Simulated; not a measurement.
**Zr8O15 (cell with a defect): density, localisation and related maps**

```
Zr O
1.0
    -5.11583    5.11583    0.00000
    -5.11583    0.00000    5.11583
     0.00000    5.11583    5.11583
Zr O
8 15
Direct
  0.00161 0.00217 0.50108
  0.51731 0.99584 0.49136
  0.00161 0.49547 0.50107
  0.99849 0.99838 0.00512
  0.49916 0.50332 0.49456
  0.49880 0.99849 0.99821
  0.99500 0.50266 0.00002
  0.49878 0.50480 0.99822
  0.39807 0.85301 0.39893
  0.85336 0.39865 0.34958
  0.89339 0.84753 0.90275
  0.39813 0.35033 0.39886
  0.35557 0.89828 0.84818
  0.89334 0.35667 0.90280
  0.34930 0.39911 0.85284
  0.59586 0.64809 0.10831
  0.14459 0.61661 0.15142
  0.60667 0.14449 0.10463
  0.65146 0.60971 0.64407
  0.14462 0.08761 0.15141
  0.09560 0.65658 0.59153
  0.65146 0.09503 0.64409
  0.08897 0.14932 0.61277
```

Level of theory: DFT PBE, scalar-relativistic, plane waves, PAW.

Core electrons are frozen (PAW), and the valence fields are smoothed inside the atomic spheres.

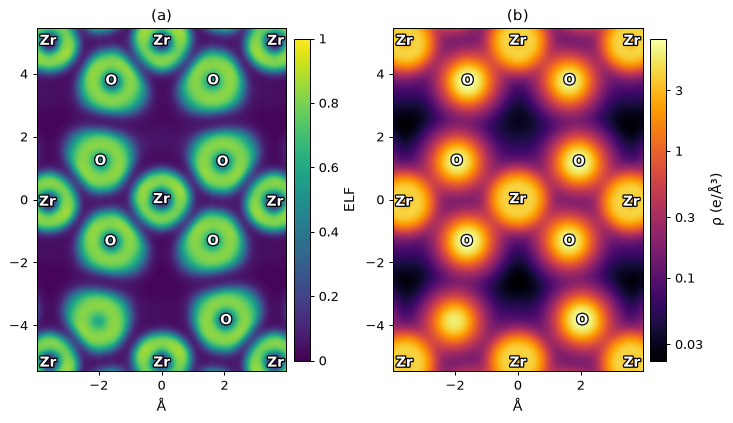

Figure 1. (a) ELF; (b) valence pseudo-density on the (11̄0) plane of the calculation cell.

**Describe what can be read from this map.**

- The section cuts through Zr and O sites.
- Atoms just off the plane (O, 0.3 Å away) can leave unmarked features too.
- Zr–O (2.08 Å): ρ at the midpoint is about 0.71 e/Å³; the ELF peaks at about 0.85 in the valence shell of O, 0.6 Å from its nucleus, and drops to about 0.25 between the two atoms; no shared electron pair shows on this line.
- Zr–O (2.10 Å): ρ at the midpoint is about 0.68 e/Å³; the ELF peaks at about 0.85 in the valence shell of O, 0.6 Å from its nucleus, and drops to about 0.20 between the two atoms (no shared electron pair shows on this line).
- Zr–O (2.29 Å): the density is about 0.42 e/Å³ at the midpoint; the ELF peaks at about 0.85 in the valence shell of O, 0.7 Å from its nucleus, and drops to about 0.15 between the two atoms (no shared electron pair shows on this line).
- Zr–O (2.30 Å): ρ is about 0.41 e/Å³ halfway; the ELF peaks at about 0.85 in the valence shell of O, 0.6 Å from its nucleus, and drops to about 0.15 between the two atoms; no shared electron pair shows on this line.
- Zr–O (2.38 Å): ρ is about 0.34 e/Å³ halfway; the ELF peaks at about 0.85 in the valence shell of O, 0.7 Å from its nucleus, and drops to about 0.10 between the two atoms (no shared electron pair shows on this line).
- Between the atoms the lowest density in this plane is 0.02 e/Å³.
- The features right at Zr lie inside the PAW spheres, where the map follows smoothed inner orbitals and isn't to be read closely.

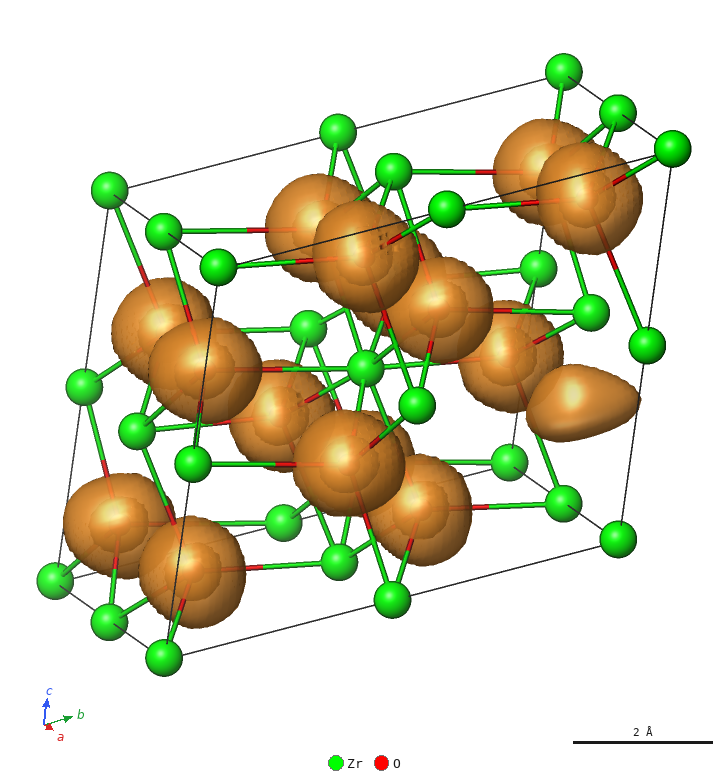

Figure 2. Isosurface of the electron localisation function at 0.75 (orange), seen slightly off an axis. Only the valence region is drawn (cores and ρ < 0.01 e/Å³ removed). Sticks mark near contacts.

**What do the ELF domains correspond to?**

At this value the surface marks out 15 regions wrapped around O (the valence shell of each) and one pocket between the atoms, centred on no nucleus (multi-centre or interstitial), counted in one cell of 23 atoms. Any copies at cell faces, edges or corners count once. Profiles from the grid: Zr–O (2.05 Å): the ELF peaks at about 0.85 in the valence shell of O, 0.6 Å from its nucleus, and drops to about 0.25 between the two atoms; no shared electron pair shows on this line.

**Does the calculation make it a metal, or give it a gap?**

It is gapped, with a Kohn–Sham gap of 0.99 eV at the computed k-points, an upper bound to the gap of this method.

Cost: the PBE relaxation behind this (23 atoms in its input) took 49 s (wall time) on 4 threads of Arm Neoverse V1, with a peak memory of 1 GiB. Launch command: `dft run input.yaml --threads 4 --pin off --max-ram 10240MiB --backend cpu --events-out ev --progress --plain --runs-dir out`. The host was shared, so the time is rough. The program was a development build.
